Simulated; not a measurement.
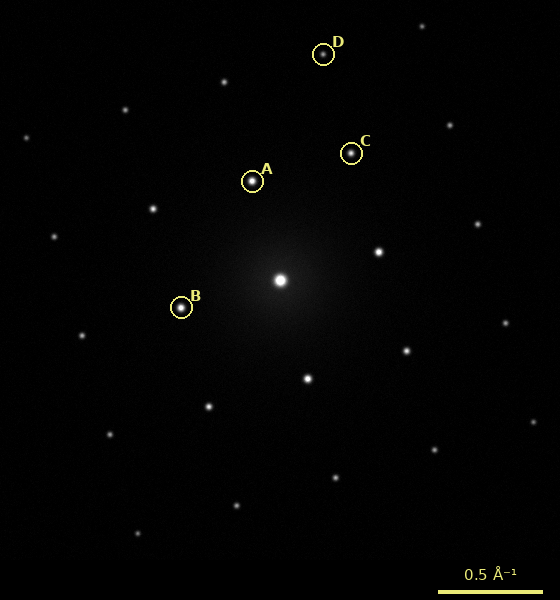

Computed electron diffraction pattern, 80 kV, single scattering only, B = 0.3 Å². The zone axis points towards the electron source and the pattern is seen from the source side.

Al, space group Fm-3m (No. 225), a = 4.037 Å. Structure: coordinates from a relaxation with the program, DFT, PAW plane waves, pbe.

Spot A is indexed -2 0 0 and spot B 0 -2 0.

Question: Index the other marked spots.

Answer: C = A − B = -2 2 0 (d = 1.427 Å). D = 2A − B = -4 2 0 (d = 0.903 Å).

Question: Which zone axis is this?

Answer: The cross product of A and B is parallel to [001]; every spot obeys hu + kv + lw = 0.

Question: What are the spacings of A and B and the angle between them?

Answer: d(A) = 2.018 Å, d(B) = 2.018 Å, and the angle is 90.0°.

The run behind this took 6.4 s of wall time on 2 threads of Arm Neoverse N1. The host was shared, and the program was a development build.
